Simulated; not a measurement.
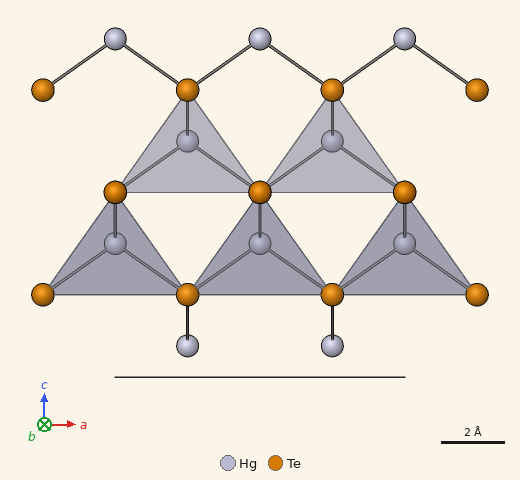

This is the input geometry for a relaxation of a slab of composition Hg₄Te₃ (cut from the F-43m phase). The picture is a polyhedral view of the 2 × 1 repeat of the cell, outlined in the plane, without the vacuum, seen along the b axis.

Case: (1 0 0) slab, atoms relaxed. The slab is the (1 0 0) face of HgTe.

Theory: DFT PBEsol, scalar-relativistic, plane waves, PAW.

Input
```yaml
crystal:
  lattice:
    - [4.6045184592, 0.0, 0.0]
    - [0.0, 4.6045184592, 0.0]
    - [0.0, 0.0, 24.7676586799]
  atoms:
    - { symbol: Hg, position: [0.5, 0.5, 0.3028142505] }
    - { symbol: Te, position: [0.5, 0.0, 0.3685428337] }
    - { symbol: Hg, position: [0.0, 0.0, 0.4342714168] }
    - { symbol: Te, position: [0.0, 0.5, 0.5] }
    - { symbol: Hg, position: [0.5, 0.5, 0.5657285832] }
    - { symbol: Te, position: [0.5, 0.0, 0.6314571663] }
    - { symbol: Hg, position: [0.0, 0.0, 0.6971857495] }
basis:
  ecutwfc: 420
kpoints:
  mp_grid: { grid: [8, 8, 1] }
hamiltonian:
  xc: pbesol
scf:
  occupations: { method: gaussian, width: 0.1 }
output:
  forces: true
  eigenvalues: true
  write_density: true
  write_potential: true
  elf: true
  volumetric_format: npy
relax:
  adjacent_minimum: "off"
  f_tol: 0.02
  max_steps: 60
efield:
  axis: 3
  dipole_correction: true
  ramp_width: 0.04
```

Command:
```bash
dft run input.yaml --threads 1 --pin off --max-ram 2560MiB --backend cpu --events-out ev --progress --plain --runs-dir out
```

**Predict the outcome.**

The largest moves relative to the structure's centre, 0.082 Å, are those of Hg1 and Hg7. Hg1 goes along the normal (−c). Largest moves by element: Hg 0.082 Å, Te 0.004 Å. The cell doesn't change. Some distances before and after: Hg1–Te2 2.820 → 2.866 Å. Bond angles that change, for instance: Te2–Hg1–Te2 109.5° → 106.9°, Hg1–Te2–Hg1 109.5° → 106.9°. The energy falls by 12.4 meV per cell of the calculation in 3 geometry steps. The largest force component goes from 0.16 to 0.0062 eV/Å. The run took 4.2 min on 1 thread of Intel(R) Xeon(R) 6975P-C (Granite Rapids), on a shared host, peak memory 1.1 GiB.

Step by step:

| step | E − E(0), meV/atom | largest force component, eV/Å |
| --- | --- | --- |
| 0 | 0.00 | 0.1600 |
| 1 | -1.36 | 0.0993 |
| 2 | -1.75 | 0.0229 |
| 3 | -1.77 | 0.0062 |

The end point in the same view:

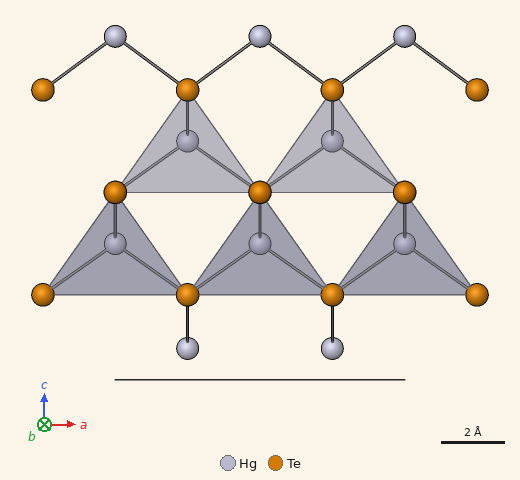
